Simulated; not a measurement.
Input

```
crystal:
  lattice:
    - [4.1854060782, 0.0, 0.0]
    - [0.0, 4.1854060782, 0.0]
    - [0.0, 0.0, 2.6687449776]
  atoms:
    - { symbol: Si, position: [0.5, 0.5, 0.5] }
    - { symbol: Si, position: [0.0, 0.0, 0.0] }
    - { symbol: O, position: [0.6938852015, 0.6938852015, 0.0] }
    - { symbol: O, position: [0.1938852015, 0.8061147985, 0.5] }
    - { symbol: O, position: [0.3061147985, 0.3061147985, 0.0] }
    - { symbol: O, position: [0.8061147985, 0.1938852015, 0.5] }
basis:
  ecutwfc: 500
kpoints:
  mp_grid: { grid: [6, 6, 8] }
hamiltonian:
  xc: r2scan
scf:
  occupations: { method: gaussian, width: 0.05 }
output:
  forces: true
  stress: true
  eigenvalues: true
  write_density: true
  write_potential: true
  elf: true
  volumetric_format: npy
```

Launched as:

```sh
dft run input.yaml --threads 1 --pin off --max-ram 2560MiB --backend cpu --events-out ev --progress --plain --runs-dir out
```

Below, planes, directions and counts refer to the conventional cell (a = 4.19 Å, b = 4.19 Å, c = 2.67 Å, α = 90.00°, β = 90.00°, γ = 90.00°).

Space group P4₂/mnm; a cell that goes back to a database of computed crystals (as listed there, or changed since), not necessarily the ambient phase.

The calculation used DFT r2SCAN, scalar-relativistic, plane waves, PAW.

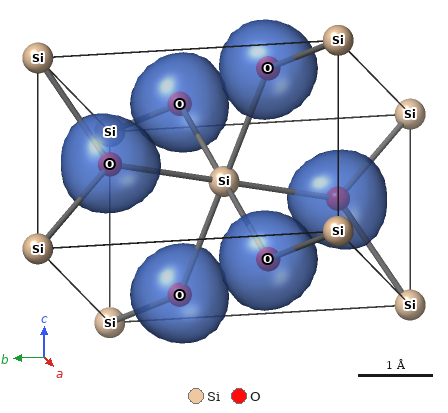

SiO2. Isosurface of the valence charge density (pseudo) at 1.5 e/Å³ (blue), seen at an oblique angle. Sticks mark near contacts.

Question: Which contacts does the surface bridge?

Answer: At this value the density breaks into separate islands; it holds about 50 % of the electrons treated as valence. It bridges none of the near contacts. It is pinched off along the sampled Si–O (1.76 Å) and Si–O (1.81 Å) contacts. On the grid the lowest density along these lines, outside the cores, is 0.69 e/Å³ (Si–O, 1.76 Å) and 0.57 e/Å³ (Si–O, 1.81 Å).

Question: Does the calculation make it a metal, or give it a gap?

Answer: It is gapped, with a Kohn–Sham gap of 6.5 eV on the k-point mesh (the band edges may lie off the mesh, which would make the gap smaller).

Timing: a run of the r2SCAN single point behind this (6 atoms in its input) took 18 s of wall time on one thread of Intel Xeon at 2.5 GHz (Skylake/Cascade Lake), with a peak memory of 0.45 GiB. The host was shared with other jobs. The program was a development build.
